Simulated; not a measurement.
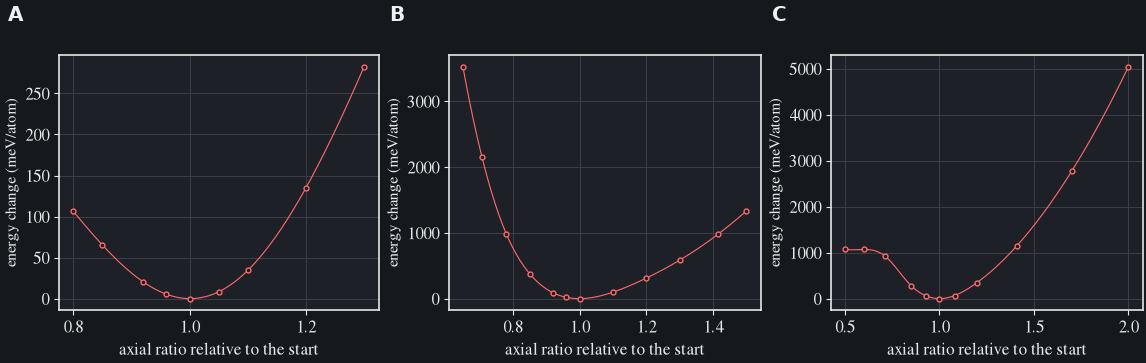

Each panel shows the energy change against relative axial ratio for one of these solids: HfN, Fm-3m (No. 225), 11.5 Å³/atom, path tetragonal; Rh, Fm-3m (No. 225), 13.8 Å³/atom, path trigonal; SnSe₂, P-3m1 (No. 164), 25.9 Å³/atom, path axial.

Method: deformation of a crystal at fixed volume, lengths along the axis scaled against those across it, fractional coordinates fixed, by plane-wave density functional theory with PAW datasets, free energies less that of the undisturbed cell, pressure positive in compression; scalar-relativistic. Level: PBEsol, no spin polarisation.

Question: Match the panels to the solids.

Answer: A is SnSe₂ (energy change from 0 meV/atom to 282 meV/atom); B is HfN (energy change from 0 meV/atom to 3527 meV/atom); C is Rh (energy change from 0 meV/atom to 5040 meV/atom).

For HfN, limits of the calculation: atoms far too close at some points of the scan; no spin polarisation, a magnetic state may lie lower; reference crystal is not relaxed.

For Rh, limits of the calculation: reference crystal is not relaxed.

For SnSe₂, limits of the calculation: gap closes along the scan on a mesh chosen for the insulator; the atomic fractions, and in a volume scan the shape, are frozen while scaling, which makes layered, chain and framework solids too stiff.

Timing: 32 of the runs behind this (PBEsol single point) needed 2.5 to 23 s of wall time each (median 15 s), on one thread of various Arm Neoverse and Intel Xeon processors. Launch command: `dft run input.yaml --threads 1 --pin off --max-ram 2560MiB --backend cpu --events-out ev --progress --plain --runs-dir out`. The hosts were shared, and the program was a development build.
